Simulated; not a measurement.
Cu8Se3O

The calculation's input:

```
crystal:
  lattice:
    - [-5.0360042489, 5.0360042489, 0.0]
    - [0.0, 5.0360042489, -5.0360042489]
    - [-5.0360042489, 0.0, -5.0360042489]
  atoms:
    - { symbol: Cu, position: [0.625, 0.625, 0.125] }
    - { symbol: Cu, position: [0.125, 0.125, 0.625] }
    - { symbol: Cu, position: [0.125, 0.625, 0.625] }
    - { symbol: Cu, position: [0.625, 0.125, 0.125] }
    - { symbol: Cu, position: [0.625, 0.125, 0.625] }
    - { symbol: Cu, position: [0.125, 0.625, 0.125] }
    - { symbol: Cu, position: [0.625, 0.625, 0.625] }
    - { symbol: Cu, position: [0.125, 0.125, 0.125] }
    - { symbol: Se, position: [0.0, 0.0, 0.0] }
    - { symbol: Se, position: [0.5, 0.5, 0.5] }
    - { symbol: Se, position: [0.75, 0.75, 0.75] }
    - { symbol: O, position: [0.25, 0.25, 0.25] }
basis:
  ecutwfc: 420
kpoints:
  mp_grid: { grid: [6, 6, 6] }
hamiltonian:
  xc: pbe
  hubbard: { sites: [{ species: Cu, l: d, u_eff: 4.0 }] }
scf:
  occupations: { method: gaussian, width: 0.02 }
output:
  forces: true
  stress: true
  eigenvalues: true
  write_density: true
  write_potential: true
  elf: true
  volumetric_format: npy
relax:
  adjacent_minimum: "off"
  f_tol: 0.015
  max_steps: 60
  cell: { stress_tol: 0.15 }
```

Launched as:

```sh
dft run input.yaml --threads 2 --pin off --max-ram 5120MiB --backend cpu --events-out ev --progress --plain --runs-dir out
```

Below, planes, directions and counts refer to the conventional cell (a = 10.12 Å, b = 10.12 Å, c = 10.12 Å, α = 90.00°, β = 90.00°, γ = 90.00°).

The fields are those of the run's last geometry, not of the input's.

Space group F-43m; computed without spin polarisation; Hubbard U of 4 eV on Cu d only.

The calculation used an electronic-structure code, DFT PBE+U, scalar-relativistic, plane waves, PAW.

**What will maps of the valence pseudo-density and electron localisation function show?**

Cu–O (1.97 Å): the density is about 0.6 e/Å³ at the midpoint; the ELF peaks at about 0.85 in the valence shell of O, 0.6 Å from its nucleus, and is about 0.20 at the midpoint; no localised pair shows between them.
Cu–Se (2.19 Å): the density is about 0.71 e/Å³ at the midpoint; the ELF is about 0.55 at the midpoint.
Cu–Se (2.41 Å): ρ is about 0.49 e/Å³ halfway; the ELF is about 0.55 at the midpoint.

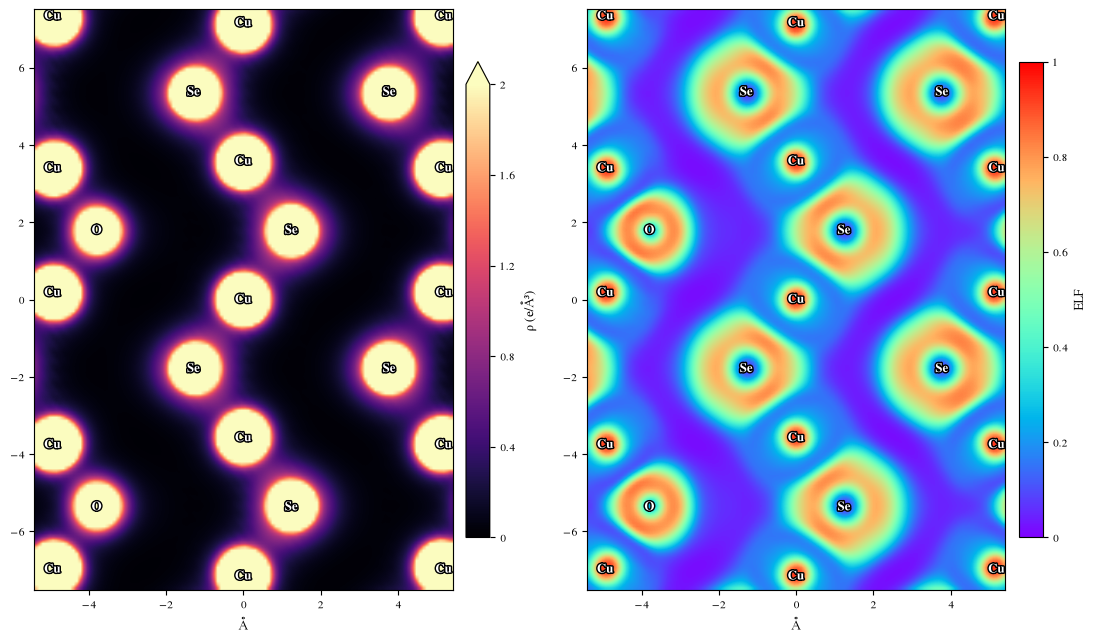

Computed valence pseudo-density and electron localisation function on the (011) plane of the conventional cell, in this order. 

The density is the valence pseudo-density of a PAW calculation; it isn't the true density close to the nuclei.

A run of the PBE+U cell relaxation behind this (12 atoms in its input) needed 4.5 min of wall time on 2 threads of Arm Neoverse V1, with a peak memory of 1 GiB. The host was shared, and the program was a development build.
